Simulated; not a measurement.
# Single-point calculation, with input and output: PrBi

PrBi (Fm-3m, 2 atoms in the cell), computed with DFT, PBE, PAW with the program's default frozen-core files, scalar-relativistic, no spin polarisation.

The structure derives from an entry of the Crystallography Open Database. Its volume is 1.04 times that of the source entry. It belongs to a series of runs on one base structure; here: volume scaled by 1.04, no spin polarisation, PAW files.

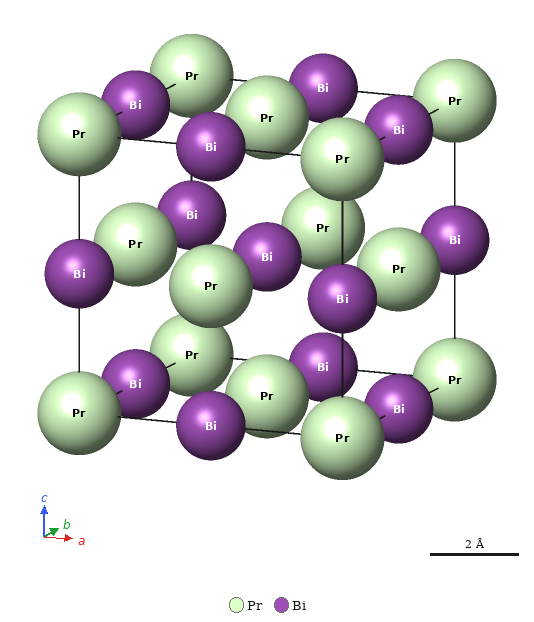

Fig. 1: The structure as given in the input (spheres-only view of the cell 4 times as large as that of the calculation, set on its symmetry axes, seen slightly off an axis).

**Input file**
```yaml
crystal:
  lattice:
    - [0.0, 3.2664259179, 3.2664259179]
    - [3.2664259179, 0.0, 3.2664259179]
    - [3.2664259179, 3.2664259179, 0.0]
  atoms:
    - { symbol: Pr, position: [0.0, 0.0, 0.0] }
    - { symbol: Bi, position: [0.5, 0.5, 0.5] }
kpoints:
  mp_grid: { grid: [8, 8, 8] }
scf:
  occupations: { method: fermi_dirac, width: 0.05 }
hamiltonian:
  xc: pbe
  pseudopotentials: { kind: paw }
output:
  forces: true
  stress: true
  eigenvalues: true
  write_density: true
  write_potential: true
  elf: true
  volumetric_format: npy
```

Launch command:
```bash
dft run input.yaml --threads 1 --pin off --max-ram 3072MiB --backend cpu --events-out ev --progress --plain --runs-dir out
```

**The program's output**
```
band count auto-derived: 23 (N_el = 28.0; filled up to band 14; 18 by the electrons, moments and atoms)
Engine: dft, aarch64-unknown-linux-gnu
Pseudopotentials: kind: paw
Pseudopotential: Pr, paw, valence charge 13, recommended cutoff 420 eV (normal), Pr.paw
Pseudopotential: Bi, paw, valence charge 15, recommended cutoff 420 eV (normal), Bi.paw
Functional definition: PBE
  parameter kappa = 0.804
  parameter beta = 0.06672455060314922
  exchange = pbe_x(kappa = kappa, mu = beta*pi^2/3)
  correlation = pbe_c(beta = beta)
Crystal: 2 atoms, lattice volume = 69.703 Å³
Basis set: ecut = 420 eV, 1363 PW (Γ), exchange–correlation on 64×64×64 points (8 copies of the dense FFT grid, shifted against one another)
Bands: 23, of which v1, the nominal top of the filled ones, is band 14 counted from 1 (13 counted from 0)
Symmetry: 48 space group operations
Space group: Fm-3m (ITA 225), of the structure as read, at distance tolerance 4.1e-5 Å
k-points: 29 of 512
Non-local potential: Pr, projectors of the file, l = 0: 3, l = 1: 2, l = 2: 2, l = 3: 3
Non-local potential: Bi, projectors of the file, l = 0: 2, l = 1: 2, l = 2: 2, l = 3: 2
PAW form: soft (Blöchl's): semilocal exchange-correlation on the pseudo side does not see the compensation charge
PAW one-centre angular grid: Pr, 590 points (default); XC on 64 Gauss nodes
PAW one-centre angular grid: Bi, 590 points (default); XC on 64 Gauss nodes
Initial density: superposition of atomic densities (neutral atoms: chi_scale 0, normalization atom), corrected by the library's trained network
Initial wavefunctions: pseudopotential atomic-orbital guess
Functional: x = pbe(κ = 0.804, μ = 0.2195149727645171), c = pbe(β = 0.06672455060314922)
SCF iter   1: F=—  HF=-19332.091725 eV  |F-HF|=—  |Δ(HF+E_count)|=         —  Δρ=7.17e-3  dr2=3.96e-2  ethr=1.77e-3  ⟨swp⟩=6.0  Hψ=2727  notcnv=0
preconditioner: auto → Kerker (q_TF=auto, 2.344 Å⁻¹)  [metal: Δε(μ)=0.003 eV  Ē_g=15.352 eV  σ=0.050 eV  W_gap=0.01  n_scr=14 (ndim 8)  ℏωp=22.7 eV  f_vac=0.000  D(μ)=25.49/eV (n_scr^D=608)]
SCF iter   2: F=—  HF=-19332.089330 eV  |F-HF|=—  |Δ(HF+E_count)|=   2.40e-3  Δρ=3.89e-3  dr2=1.23e-2  ethr=1.41e-4  ⟨swp⟩=1.7  Hψ=931  notcnv=0
SCF iter   3: F=—  HF=-19332.089321 eV  |F-HF|=—  |Δ(HF+E_count)|=   8.38e-6  Δρ=1.33e-3  dr2=3.82e-4  ethr=4.38e-5  ⟨swp⟩=1.4  Hψ=705  notcnv=0
SCF iter   4: F=—  HF=-19332.089555 eV  |F-HF|=—  |Δ(HF+E_count)|=   2.34e-4  Δρ=8.26e-4  dr2=1.25e-4  ethr=1.37e-6  ⟨swp⟩=1.8  Hψ=813  notcnv=0
SCF iter   5: F=—  HF=-19332.090057 eV  |F-HF|=—  |Δ(HF+E_count)|=   5.01e-4  Δρ=6.26e-4  dr2=5.70e-5  ethr=4.47e-7  ⟨swp⟩=2.7  Hψ=1183  notcnv=0
SCF iter   6: F=—  HF=-19332.090324 eV  |F-HF|=—  |Δ(HF+E_count)|=   2.67e-4  Δρ=4.68e-4  dr2=2.88e-5  ethr=2.03e-7  ⟨swp⟩=2.0  Hψ=1062  notcnv=0
SCF iter   7: F=—  HF=-19332.090678 eV  |F-HF|=—  |Δ(HF+E_count)|=   3.54e-4  Δρ=1.32e-4  dr2=1.52e-5  ethr=1.03e-7  ⟨swp⟩=2.0  Hψ=1135  notcnv=0
SCF iter   8: F=—  HF=-19332.090675 eV  |F-HF|=—  |Δ(HF+E_count)|=   3.57e-6  Δρ=2.93e-5  dr2=7.96e-7  ethr=5.42e-8  ⟨swp⟩=3.0  Hψ=1068  notcnv=0
SCF iter   9: F=-19332.090675 eV  HF=-19332.090675 eV  |F-HF|=4.92e-9  |Δ(HF+E_count)|=   1.79e-8  Δρ=7.44e-6  dr2=3.67e-8  ethr=3.57e-10  ⟨swp⟩=7.0  Hψ=4708  notcnv=0
SCF 1 converged in 9 iterations: F = -19332.090675 eV  dr2 = 3.67e-8
  greatest PAW one-centre occupation: 0.986 electrons in one spin orbital (limit 2), on the Bi atom at site 1 (counted from 0), in its partial waves of l = 2
```

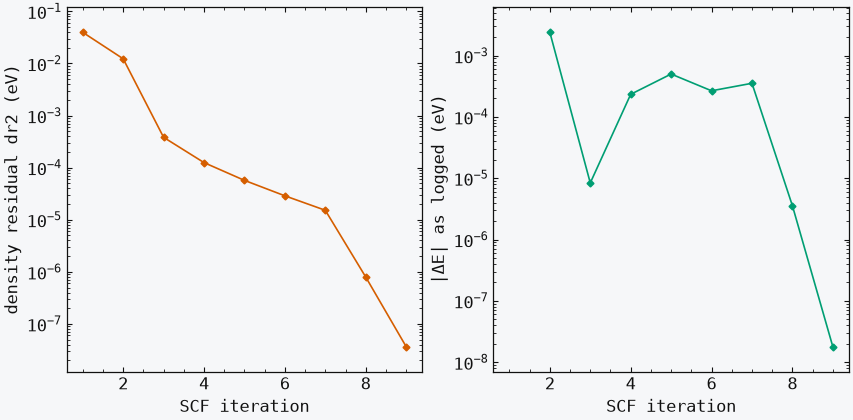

Fig. 2: Convergence of the self-consistent field: density residual dr2 and size of the energy change against the SCF iteration. The residual falls at every step.

```
SCF converged after 9 iterations
Free energy (F): -19332.090675 eV
Harris-Foulkes:  -19332.090675 eV  (|F-HF|=4.92e-9)
Internal energy: -19331.884369 eV  (E = F + TS)
E sigma→0 (E₀):  -19331.987522 eV
Entropy (-TS):   -0.206306 eV (-103.153 meV/atom)
Fermi energy:    10.676112 eV
--- Per-component energies (eV) ---
  E_band       = -132.145459
  E_kinetic    = 646.326487
  E_local      = -2193.172210  (includes V_loc(G=0)·N_el)
  E_nonlocal   = 619.592391
  E_hartree    = 734.889819
  E_xc         = -373.828694
  E_vxc        = -388.482170  (∫ρ·V_xc dr)
  E_paw        = -16306.442448  (= ΣΔE_a)
  E_vpaw       = -286.182796  (= ΣTr[D̂ρ^β])
  E_aug_tail   = -0.000440  (compensation charges beyond the density's cutoff)
  E_ewald      = -2459.249273
  E_smearing   = -0.206306  (= −TS)
  E_closure    = -0.000000  (closes the sum)
  Σ components = -19332.090675   (vs F -19332.090675, Δ=0.00e0)
--- Forces (eV/Å), atoms counted from 1 ---
  atom   1  Pr    -0.00000000     0.00000000    -0.00000000
  atom   2  Bi     0.00000000     0.00000000    -0.00000000
  max |Σ_I F_I| component: 1.83e-28 eV/Å
--- Stress (GPa, compression-positive) ---
       -1.383598      -0.000000      -0.000000
        0.000000      -1.383598       0.000000
       -0.000000       0.000000      -1.383598
  P = ⅓ Tr σ = -1.3836 GPa (-13.836 kbar)
--- Band table (eV; the first three rows and the last of 29) ---
  k-point 0: bands = ["-25.3942", "-11.2945", "-11.2945", "-11.2446", "-11.2446", "-11.2446", "-7.3886", "-7.3886", "-7.3886", "-0.0688", "10.1375", "10.1375", "10.1375", "10.6540", "10.8864", "10.8864", "10.8864", "11.8354", "11.8354", "11.8354", "12.2647", "12.2647", "12.2647"]
  k-point 1: bands = ["-25.3929", "-11.2982", "-11.2982", "-11.2447", "-11.2438", "-11.2438", "-7.4234", "-7.3824", "-7.3824", "0.0608", "9.6367", "9.9780", "9.9780", "10.6490", "10.8603", "10.8603", "10.8872", "11.1431", "11.3430", "11.3430", "12.1316", "12.1316", "12.3182"]
  k-point 2: bands = ["-25.3895", "-11.3074", "-11.3074", "-11.2449", "-11.2415", "-11.2415", "-7.5047", "-7.3674", "-7.3674", "0.3906", "8.4509", "9.5230", "9.5230", "10.6477", "10.8156", "10.8156", "10.8720", "10.8894", "10.9365", "10.9365", "12.5744", "12.6077", "12.6077"]
  k-point 28: bands = ["-25.3828", "-11.3089", "-11.2867", "-11.2414", "-11.2414", "-11.2327", "-7.4953", "-7.4953", "-7.4338", "0.6452", "8.6804", "8.9081", "8.9081", "10.7154", "10.7154", "10.7876", "10.7876", "10.7909", "10.7973", "10.9446", "13.1832", "13.1832", "14.0448"]
```

**File rho_z.tsv**
```
# z_ang	rho[e/angstrom^3]
# format = dft-planar-average/11
# lattice	0.000000000	3.266425918	3.266425918
# lattice	3.266425918	0.000000000	3.266425918
# lattice	3.266425918	3.266425918	0.000000000
# sites	2
# site	59	0.000000000	0.000000000	0.000000000
# site	83	3.266425918	3.266425918	3.266425918
0.000000	4.453797e-1
0.144357	4.451880e-1
0.288714	4.402476e-1
0.433071	4.219101e-1
0.577428	3.862459e-1
0.721785	3.380115e-1
0.866142	2.883391e-1
1.010499	2.494366e-1
1.154856	2.295881e-1
1.299213	2.362235e-1
1.443570	2.764433e-1
1.587927	3.472462e-1
1.732284	4.349678e-1
1.876641	5.239290e-1
2.020998	6.000316e-1
2.165355	6.517127e-1
2.309712	6.702082e-1
2.454069	6.517127e-1
2.598426	6.000316e-1
2.742783	5.239290e-1
2.887140	4.349678e-1
3.031497	3.472462e-1
3.175854	2.764433e-1
3.320211	2.362235e-1
3.464568	2.295881e-1
3.608925	2.494366e-1
3.753282	2.883391e-1
3.897639	3.380115e-1
4.041996	3.862459e-1
4.186353	4.219101e-1
4.330710	4.402476e-1
4.475067	4.451880e-1
```

**File v_z.tsv**
```
# z_ang	v_es[eV]	v_tot[eV]
# format = dft-planar-average/11
# xc	pbe
# density_cutoff_ev	1680
# datasets	Pr=:simpson_from_first_knot:soft	Bi=:simpson_from_first_knot:soft
# lattice	0.000000000	3.266425918	3.266425918
# lattice	3.266425918	0.000000000	3.266425918
# lattice	3.266425918	3.266425918	0.000000000
# sites	2
# site	59	0.000000000	0.000000000	0.000000000
# site	83	3.266425918	3.266425918	3.266425918
0.000000	3.392177e0	-6.690321e0
0.144357	3.460485e0	-6.607713e0
0.288714	3.693018e0	-6.323854e0
0.433071	4.147186e0	-5.767626e0
0.577428	4.850235e0	-4.906539e0
0.721785	5.758121e0	-3.795644e0
0.866142	6.740381e0	-2.602800e0
1.010499	7.583193e0	-1.592112e0
1.154856	8.031255e0	-1.058029e0
1.299213	7.923358e0	-1.188481e0
1.443570	7.234041e0	-2.006731e0
1.587927	6.077388e0	-3.351744e0
1.732284	4.706517e0	-4.920460e0
1.876641	3.402899e0	-6.411045e0
2.020998	2.376876e0	-7.600049e0
2.165355	1.738922e0	-8.353950e0
2.309712	1.525355e0	-8.610312e0
2.454069	1.738922e0	-8.353950e0
2.598426	2.376876e0	-7.600049e0
2.742783	3.402899e0	-6.411045e0
2.887140	4.706517e0	-4.920460e0
3.031497	6.077388e0	-3.351744e0
3.175854	7.234041e0	-2.006731e0
3.320211	7.923358e0	-1.188481e0
3.464568	8.031255e0	-1.058029e0
3.608925	7.583193e0	-1.592112e0
3.753282	6.740381e0	-2.602800e0
3.897639	5.758121e0	-3.795644e0
4.041996	4.850235e0	-4.906539e0
4.186353	4.147186e0	-5.767626e0
4.330710	3.693018e0	-6.323854e0
4.475067	3.460485e0	-6.607713e0
```

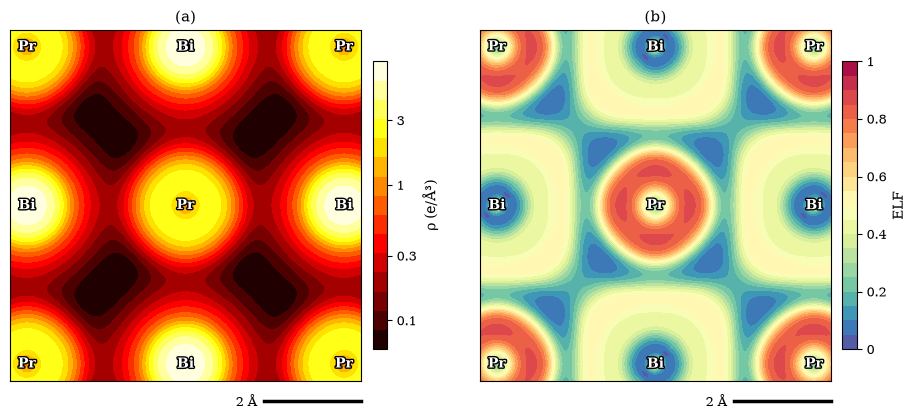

Fig. 3: (a) valence charge density (pseudo); (b) electron localisation function on the (001) plane of the conventional cell. Atoms in the plane: Pr and Bi. Pr–Bi (3.27 Å): ρ is about 0.2 e/Å³ halfway; the ELF peaks at about 0.50 in the valence shell of Bi, 1.3 Å from its nucleus, and drops to about 0.20 between the two atoms; no shared electron pair. Away from the nuclei the density in this plane falls to 0.06 e/Å³ at its lowest. The strong features right at Pr lie inside the PAW spheres (semicore, d or f shells) and say nothing about bonding. The fields are those of the smooth PAW valence density.

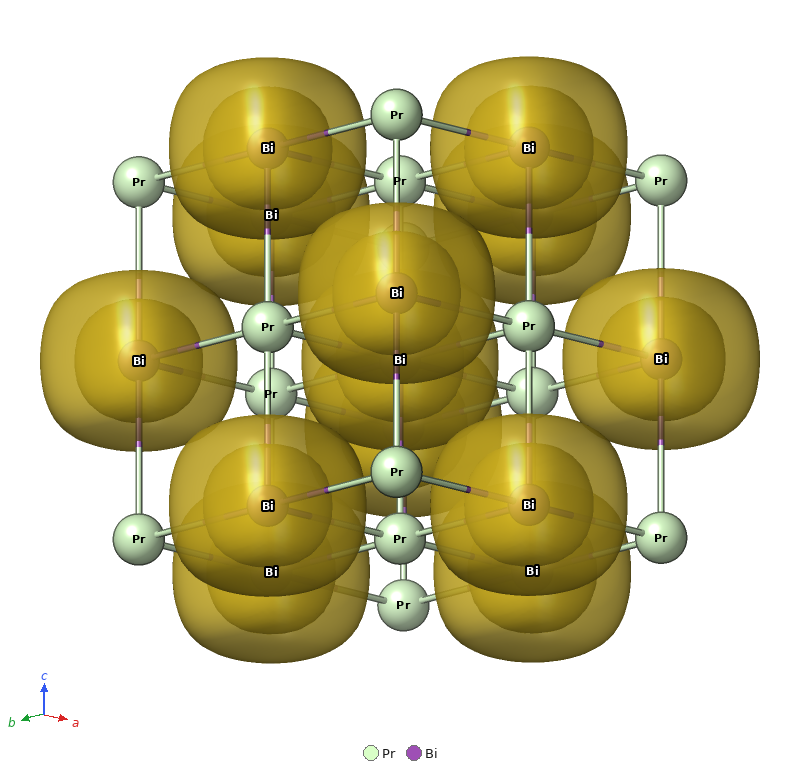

Fig. 4: Isosurface of the electron localisation function at 0.45 (yellow), seen at an oblique angle. Core shells and regions of very low density are left out. Sticks mark near contacts. The outline is the cell set on symmetry axes. Profiles from the grid: Pr–Bi (3.27 Å): the ELF peaks at about 0.50 in the valence shell of Bi, 1.3 Å from its nucleus, and drops to about 0.20 between the two atoms (no localised pair between them).

**Results in brief**

```csv
quantity,value
outcome,converged
space group (tolerance 0.01 Å),Fm-3m (225)
electrons treated,28
free energy,−19332.0907 eV
Fermi energy,10.676 eV
pressure,−1.38 GPa
largest force (length of the vector),under 0.001 eV/Å
hardware,"1 thread of Arm Neoverse V2, 24 GiB of memory available, shared host"
wall time,3.6 s
peak memory,0.36 GiB
```

**Remarks**

The f shell of Pr is treated without spin polarisation, U or localised f states, so volume, moduli and energies can differ much from those of the real material. Spin–orbit coupling is left out, which matters for Bi.
